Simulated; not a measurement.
System: PbO, space group P4/nmm (No. 129).

Structure:
```xyz
4
Lattice="3.9744 0.0000 0.0000 0.0000 3.9744 0.0000 0.0000 0.0000 5.0220" Properties=species:S:1:pos:R:3 pbc="T T T"
Pb    0.0000    1.9872    1.1807
Pb    1.9872    0.0000    3.8413
O     0.0000    0.0000    0.0000
O     1.9872    1.9872    0.0000
```

Calculation: all atoms of one element of a crystal moved along a line, all else fixed, by plane-wave density functional theory with PAW datasets, free energies less that of the undisturbed cell, pressure positive in compression; scalar-relativistic. Level: PBEsol, no spin polarisation.

| setting | value |
| --- | --- |
| wave cutoff | 420 eV |
| k mesh | 8×8×6 |
| occupations | Gaussian |
| smearing width | 0.05 eV |
| k shift | (0, 0, 0) (mesh steps) |
| start | as given |
| moved element | O |
| direction | (0, 0, 1) (Cartesian unit vector) |

The points at displacement −0.15, −0.05, 0.1 and 0.2 follow from computed ones by symmetry.

Predict the energy change, force along the direction (sum over moved atoms), pressure and gap on the k mesh against displacement. The displacement takes the values −0.200, −0.150, −0.100, −0.050, 0.000, 0.025, 0.050, 0.075, 0.100, 0.125, 0.150, 0.175, 0.200 Å.

The energy rises on both sides of the starting structure, which is therefore the lowest of these points. The energy change is 0.3272 eV/cell at displacement −0.200 Å and 0.3272 eV/cell at 0.200 Å; the lowest computed point is at displacement 0.000 Å (0.0000 eV/cell). The force along the direction (sum over moved atoms) falls from 3.20 eV/Å at displacement −0.200 Å to −3.20 eV/Å at 0.200 Å, and changes sign near 0.000 Å. The pressure goes from 1.863 GPa at displacement −0.200 Å to 1.863 GPa at 0.200 Å, not monotonically, with a low of 0.920 GPa at 0.000 Å. The gap on the k mesh stays open and runs from 1.064 eV at displacement −0.200 Å to 1.064 eV at 0.200 Å, with its largest value, 1.178 eV, at 0.000 Å.

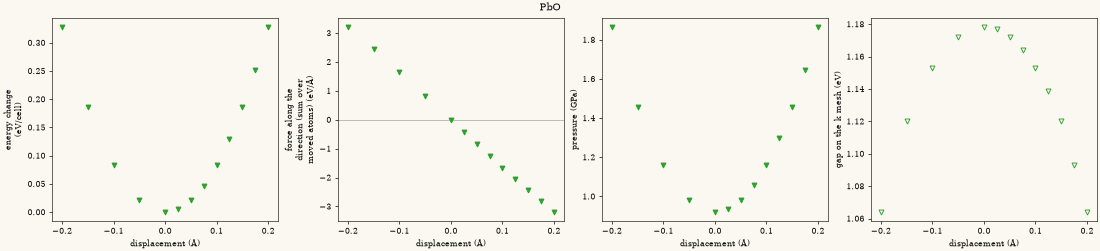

Caveats: reference crystal is not relaxed.

Run times: 9 of the runs behind this (PBEsol single point; inputs of 4 atoms) needed 7.5 to 17 s of wall time each (median 12 s), on one thread of Arm Neoverse V1. Launch command: `dft run input.yaml --threads 1 --pin off --max-ram 2560MiB --backend cpu --events-out ev --progress --plain --runs-dir out`. The hosts were shared, so the times are rough. The program was a development build.
